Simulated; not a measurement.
# Energy of SiO2 along a strain of the cell

System: SiO2 (I2₁2₁2₁, 6 atoms in the cell).
Method: DFT LDA, scalar-relativistic, plane waves, PAW, no spin polarisation.

The 8 runs differ only in the geometry, by a strain of the cell at fixed fractional positions. Against run 5, the strain is εxx = η. The structure derives from an entry of the Crystallography Open Database.

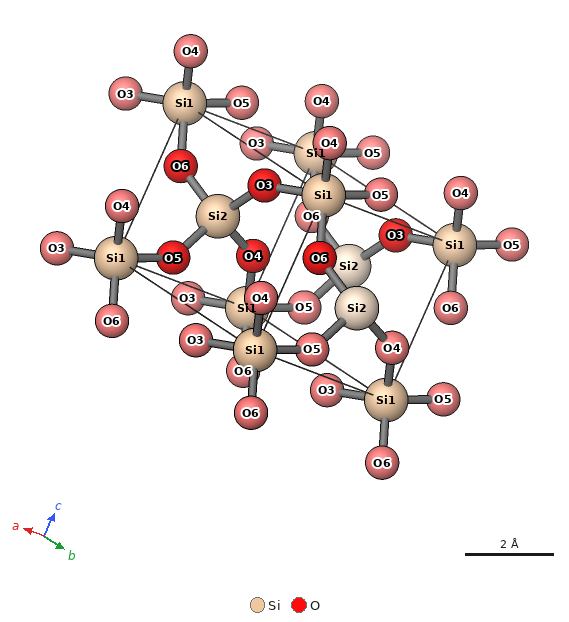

Figure 1. The structure of run 5 (ball-and-stick view of the cell of the calculation, seen at an oblique angle; neighbours outside the cell are drawn fainter; atoms are numbered from 1 in the order of the input). An atom can appear more than once, as a periodic image.

**Input of run 5**
```yaml
crystal:
  lattice:
    - [-2.474811957, 2.4624994597, 3.6436694316]
    - [2.474811957, -2.4624994597, 3.6436694316]
    - [2.474811957, 2.4624994597, -3.6436694316]
  atoms:
    - { symbol: Si, position: [0.0, 0.0, 0.0] }
    - { symbol: Si, position: [0.75, 0.25, 0.5] }
    - { symbol: O, position: [0.9742769968, 0.625, 0.8492769968] }
    - { symbol: O, position: [0.375, 0.2242769968, 0.3492769968] }
    - { symbol: O, position: [0.7757230032, 0.125, 0.1507230032] }
    - { symbol: O, position: [0.875, 0.0257230032, 0.6507230032] }
basis:
  ecutwfc: 420
kpoints:
  mp_grid: { grid: [8, 8, 8] }
hamiltonian:
  xc: lda
scf:
  occupations: { method: gaussian, width: 0.05 }
output:
  forces: true
  stress: true
  eigenvalues: true
```

Command:
```bash
dft run input.yaml --threads 1 --pin off --max-ram 2560MiB --backend cpu --events-out ev --progress --plain --runs-dir out
```

Lattice vectors (Å) and fractional positions of run 5:
```
  -2.474812    2.462499    3.643669
   2.474812   -2.462499    3.643669
   2.474812    2.462499   -3.643669
Si  0.000000  0.000000  0.000000
Si  0.750000  0.250000  0.500000
O   0.974277  0.625000  0.849277
O   0.375000  0.224277  0.349277
O   0.775723  0.125000  0.150723
O   0.875000  0.025723  0.650723
```

Run 3 differs from it as follows:
```diff
-    - [-2.474811957, 2.4624994597, 3.6436694316]
-    - [2.474811957, -2.4624994597, 3.6436694316]
-    - [2.474811957, 2.4624994597, -3.6436694316]
+    - [-2.4378744651, 2.4624994597, 3.6436694316]
+    - [2.4378744651, -2.4624994597, 3.6436694316]
+    - [2.4378744651, 2.4624994597, -3.6436694316]
```

**Results, with one run withheld**

```tsv
run	strain parameter η (%)	free energy per atom, from the lowest run given (meV)	pressure (GPa)	gap on the mesh (eV)
1	−2.4876	5.27	3.55	5.83
2	−1.9900	2.82	2.63	5.81
3	−1.4925	?	?	?
4	−0.9950	0.03	0.85	5.78
5	0.0000	0.00	−0.83	5.73
6	0.9950	2.65	−2.42	5.67
7	1.2438	3.70	−2.81	5.66
8	1.4925	4.92	−3.19	5.64
```

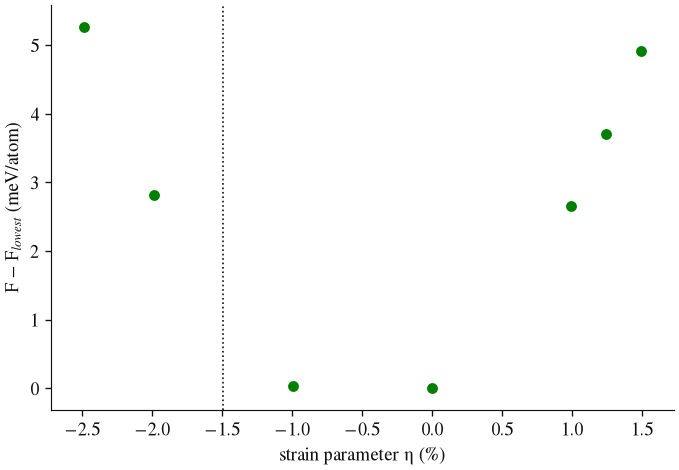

Figure 2. Free energy per atom of the runs given; the dotted line marks run 3.

Fit the runs given and predict run 3.

A cubic polynomial in the coordinate, fitted to the 7 runs given, misses them by at most 0.01 meV per atom. With x = η + 0.2488, it reads F = −0.2413 + 0.65621 x + 1.3557 x² − 0.016792 x³ (meV per atom). At run 3 it gives 1.07 meV per atom, and the run itself gives 1.07. The fit has its minimum at η = −0.4897 %. The gap on the mesh goes, without turning, from 5.83 eV in run 1 to 5.64 eV in run 8; run 3 has 5.80 eV. These are gaps of this functional on this mesh, which can miss the band edges; they aren't the measured gap.

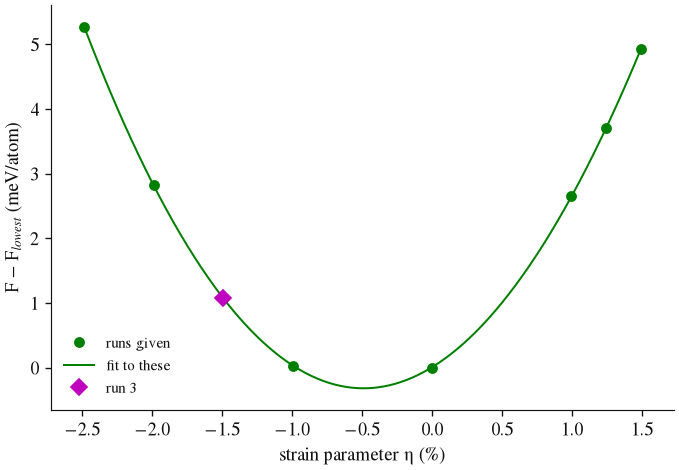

Figure 3. The fit and the withheld run.

**Output, shortened to warnings, some set-up lines, iterations and results (run 3)**
```
Basis set: ecut = 420 eV, 1729 PW (Γ)
Symmetry: 4 space group operations
k-points: 95 of 512 (time reversal used)
Initial density: superposition of atomic densities (neutral atoms: chi_scale 0, normalization atom), corrected by the library's trained network
[...]
SCF iter   1: F=—  HF=-3445.395474 eV  |F-HF|=—  |Δ(HF+E_count)|=         —  Δρ=1.16e-2  dr2=1.05e-1  ethr=1.77e-3  ⟨swp⟩=6.9  Hψ=12542  notcnv=0  defer=7
SCF iter   2: F=—  HF=-3445.369816 eV  |F-HF|=—  |Δ(HF+E_count)|=   2.57e-2  Δρ=5.54e-3  dr2=1.23e-2  ethr=3.27e-4  ⟨swp⟩=2.1  Hψ=4367  notcnv=0  defer=156
SCF iter   3: F=—  HF=-3445.365545 eV  |F-HF|=—  |Δ(HF+E_count)|=   4.27e-3  Δρ=1.39e-3  dr2=6.19e-4  ethr=3.86e-5  ⟨swp⟩=2.0  Hψ=3468  notcnv=0  defer=61
SCF iter   4: F=—  HF=-3445.365311 eV  |F-HF|=—  |Δ(HF+E_count)|=   2.35e-4  Δρ=1.24e-4  dr2=1.04e-5  ethr=1.93e-6  ⟨swp⟩=2.0  Hψ=3454  notcnv=0  defer=61
SCF iter   5: F=—  HF=-3445.365310 eV  |F-HF|=—  |Δ(HF+E_count)|=   3.19e-7  Δρ=5.17e-5  dr2=1.39e-6  ethr=3.26e-8  ⟨swp⟩=2.0  Hψ=3069  notcnv=0  defer=61
SCF iter   6: F=-3445.365310 eV  HF=-3445.365310 eV  |F-HF|=3.92e-8  |Δ(HF+E_count)|=   2.42e-7  Δρ=1.53e-5  dr2=8.95e-8  ethr=3.13e-10  ⟨swp⟩=7.6  Hψ=10340  notcnv=0
SCF 1 converged in 6 iterations: F = -3445.365310 eV  dr2 = 8.95e-8
SCF converged after 6 iterations
Free energy (F): -3445.365310 eV
Harris-Foulkes:  -3445.365310 eV  (|F-HF|=3.92e-8)
Internal energy: -3445.365310 eV  (E = F + TS)
E sigma→0 (E₀):  -3445.365310 eV
Fermi energy:    3.548575 eV
--- Per-component energies (eV) ---
  E_band       = -192.869548
  E_kinetic    = 802.882497
  E_local      = -2326.178298  (includes V_loc(G=0)·N_el)
  E_nonlocal   = 251.762046
  E_hartree    = 854.219956
  E_xc         = -401.906409
  E_vxc        = -470.336949  (∫ρ·V_xc dr)
  E_paw        = -1566.504919  (= ΣΔE_a)
  E_vpaw       = -159.449483  (= ΣTr[D̂ρ^β])
  E_aug_tail   = 0.010660  (compensation charges beyond the density's cutoff)
  E_ewald      = -1060.207190
  E_core_change = 0.556347  (= ΣΔE_core)
  E_smearing   = -0.000000  (= −TS)
  E_closure    = -0.000000  (closes the sum)
  Σ components = -3445.365310   (vs F -3445.365310, Δ=0.00e0)
--- Forces (eV/Å), atoms counted from 1 ---
  atom   1  Si     0.00000000    -0.00000000     0.30398553
  atom   2  Si    -0.00000000     0.00000000    -0.30398553
  atom   3  O     -0.00000000     0.17046284     0.00000000
  atom   4  O      0.07436818    -0.00000000    -0.00000000
  atom   5  O      0.00000000    -0.17046284    -0.00000000
  atom   6  O     -0.07436818    -0.00000000     0.00000000
  max |Σ_I F_I| component: 1.11e-16 eV/Å
--- Stress (GPa, compression-positive) ---
        3.020673      -0.000000       0.000000
       -0.000000       0.641759      -0.000000
        0.000000      -0.000000       1.520578
  P = ⅓ Tr σ = 1.7277 GPa (17.277 kbar)
```

Cost: 8 timed runs behind this (LDA single point; inputs of 6 atoms) needed 7.5 to 7.8 s of wall time each (median 7.7 s), on one thread of Intel Xeon 6975P-C (Granite Rapids). The hosts were shared, and the program was a development build.
